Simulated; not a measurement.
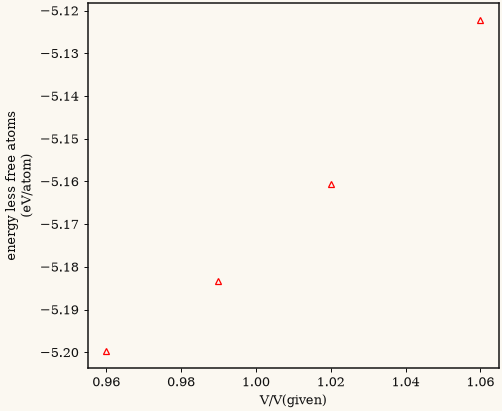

The picture above shows the energy less free atoms against V/V(given) for La₃Tl, space group Pm-3m (No. 221).

Structure:
```yaml
crystal:
  lattice:
    - [5.06000, 0.00000, 0.00000]
    - [0.00000, 5.06000, 0.00000]
    - [0.00000, 0.00000, 5.06000]
  atoms:
    - { symbol: La, position: [0.00000, 0.50000, 0.50000] }
    - { symbol: La, position: [0.50000, 0.00000, 0.50000] }
    - { symbol: La, position: [0.50000, 0.50000, 0.00000] }
    - { symbol: Tl, position: [0.00000, 0.00000, 0.00000] }
```

How it was computed, with an electronic-structure code: periodic Kohn-Sham DFT of a crystal at fixed atoms, scaled to the stated factor times the given cell; pressure positive in compression, energy less spherical unpolarised free atoms. Level: LDA, no spin-orbit coupling.

- method: all-electron LAPW
- relativity: scalar
- k mesh: 8×8×8
- occupations: Fermi–Dirac
- smearing width: 0.08 eV
- basis error target: 0.5 (meV/atom)
- nucleus: Gaussian

V(given) is 32.39 Å³/atom.

From this curve and the settings, what does the calculation give for the pressure at the same points?

The pressure falls from −2.116 GPa at V/V(given) 0.96 to −5.261 GPa at 1.06.

```tsv
V/V(given)	pressure (GPa)
0.96	-2.116
0.99	-3.253
1.02	-4.213
1.06	-5.261
```

Caveats: no spin-orbit coupling on heavy atoms; the volumes run don't bracket the minimum of the energy, so any equilibrium value is extrapolated.

Time and hardware: 4 timed runs behind this (inputs of 4 atoms) took 50 to 59 s of wall time each, on one thread of Intel Xeon Platinum 8488C (Sapphire Rapids). Launch command: `dft run input.yaml --threads 1 --pin off --max-ram 4096MiB --backend cpu --events-out ev --progress --plain --runs-dir out`. The hosts were shared, and the program was a development build.
